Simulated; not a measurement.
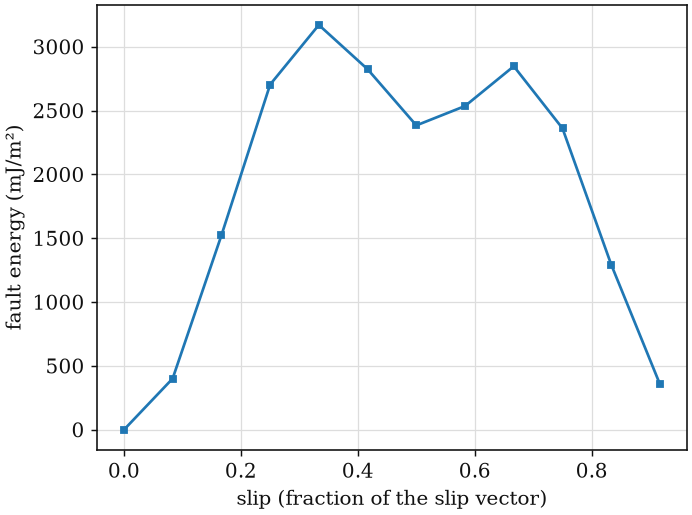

The figure shows the fault energy against slip for Al₄C₃, space group R-3m (No. 166).

Structure:
```
CELL_PARAMETERS angstrom
-1.67736 -2.90527 0.00000
1.67736 -2.90527 0.00000
0.00000 1.93685 16.74865
ATOMIC_POSITIONS crystal
Al 0.35305 0.35305 0.94249
Al 0.85305 0.85305 0.44249
Al 0.06473 0.06473 0.07754
Al 0.56473 0.56473 0.57754
Al 0.14652 0.14652 0.32292
Al 0.64652 0.64652 0.82292
Al 0.43484 0.43484 0.18787
Al 0.93484 0.93484 0.68787
C 0.39141 0.39141 0.05757
C 0.89141 0.89141 0.55757
C 0.10816 0.10816 0.20784
C 0.60816 0.60816 0.70784
C 0.49979 0.49979 0.38271
C 0.99979 0.99979 0.88271
```

Calculation: rigid slide of a crystal across a plane by tilting cell vector c, one fault a cell, unrelaxed, by plane-wave density functional theory with PAW datasets, free energies less that of the undisturbed cell; scalar-relativistic. Level: PBE, no spin polarisation.

```json
{"setting": "wave cutoff", "value": "420 eV"}
{"setting": "k mesh", "value": "9×9×2"}
{"setting": "occupations", "value": "Gaussian"}
{"setting": "smearing width", "value": "0.05 eV"}
{"setting": "k shift", "value": "(0, 0, 0) (mesh steps)"}
{"setting": "start", "value": "relaxed"}
{"setting": "height of the cut", "value": "0 (fraction of cell vector c)"}
{"setting": "slip vector", "value": "(1, 1) (multiples of cell vectors a and b)"}
```

How high is the barrier to slip, and is there a metastable fault?

The highest fault energy among the points, a lower bound to the barrier to rigid slip along this vector, is 3170 mJ/m² at slip 0.333; a local minimum of 2380 mJ/m² at slip 0.5 lies on this line, which needn't make it a metastable fault.

What does the calculation give for the spacing at cut?

1.93 Å.

Caveats: odd k mesh can miss points on the zone edge.

The computed values:

```tsv
slip (fraction of the slip vector)	fault energy (mJ/m²)
0.0000	0.0
0.0833	401.2
0.1667	1522.9
0.2500	2704.2
0.3333	3171.2
0.4167	2824.2
0.5000	2384.3
0.5833	2535.8
0.6667	2847.6
0.7500	2361.0
0.8333	1293.9
0.9167	355.8
```

Run times: 12 of the runs behind this (PBE single point; inputs of 14 atoms) took 5.2 to 7.8 s of wall time each (median 5.6 s), on 2 threads of Intel Xeon Platinum 8581C (Emerald Rapids). Launch command: `dft run input.yaml --threads 2 --pin off --max-ram 5120MiB --backend cpu --events-out ev --progress --plain --runs-dir out`. The hosts were shared, so the times are rough. The program was a development build.
